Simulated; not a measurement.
Given this structure:

```cif
data_structure
_symmetry_space_group_name_H-M 'P m -3 m'
_symmetry_Int_Tables_number 221
_cell_length_a 4.1188
_cell_length_b 4.1188
_cell_length_c 4.1188
_cell_angle_alpha 90.000
_cell_angle_beta 90.000
_cell_angle_gamma 90.000
_cell_volume 69.87
loop_
_atom_site_label
_atom_site_type_symbol
_atom_site_symmetry_multiplicity
_atom_site_Wyckoff_symbol
_atom_site_fract_x
_atom_site_fract_y
_atom_site_fract_z
_atom_site_occupancy
Ti1 Ti 1 a 0.00000 0.00000 0.00000 1
Zn1 Zn 3 c 0.00000 0.50000 0.50000 1
```

### Say what kind of structure these coordinates give.

Chemical formula TiZn$_{3}$. The symmetry is that of Pm-3m (No. 221), on a primitive cubic lattice. The prototype is Cu₃Au (L1₂) type. Cell content 1 Ti, 3 Zn; Z = 1. The neighbours of Ti are twelve Zn in a cuboctahedral arrangement at 2.91 Å. Zn is linked to eight Zn and four Ti in a cuboctahedral arrangement (2.91 Å to Zn, 2.91 Å to Ti). The bonds build a three-dimensional framework.

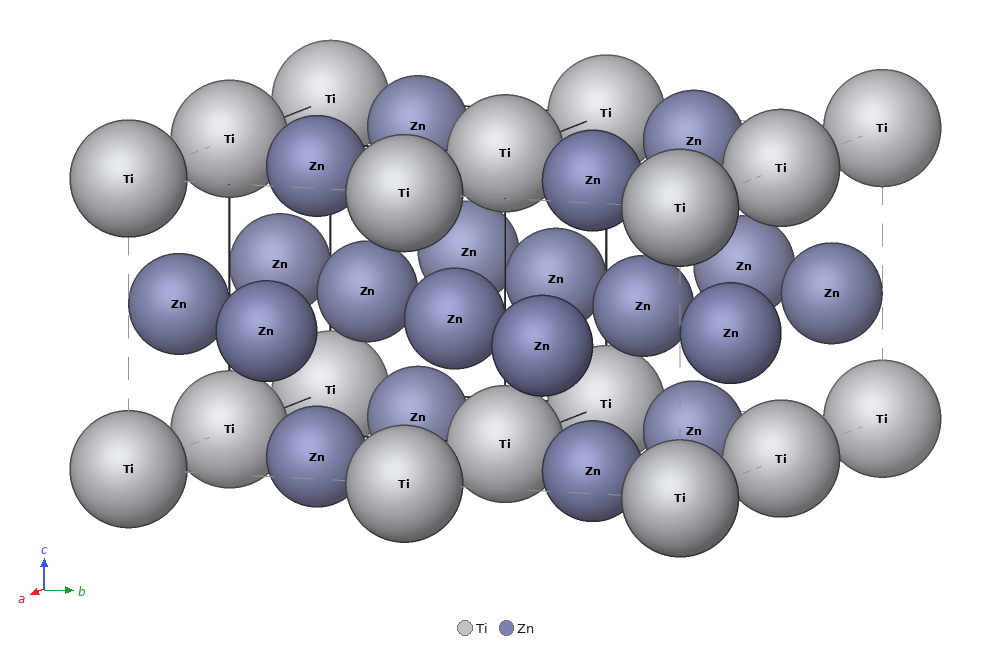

The figure gives a spheres-only picture of the atoms, viewed slightly off an axis. The conventional unit cell (solid box) is repeated to 2×2×1 cells. Colours: titanium light grey, zinc blue.

The model was built from a structure as deposited in the Crystallography Open Database. The cell was then strained or its atoms displaced on purpose. It was the input of a calculation with the program.

At this level of theory the cell isn't at rest (stretched, at -10 GPa), so its distances can differ from those at equilibrium, the more so the softer the solid.

Timing: the PBE single point behind this (4 atoms in its input) took 18 s of wall time on one thread (processor not recorded). Command: `dft run input.yaml --threads 1 --pin off --max-ram 1331MiB --backend cpu --events-out ev --progress --plain --runs-dir out`. The program was a development build.
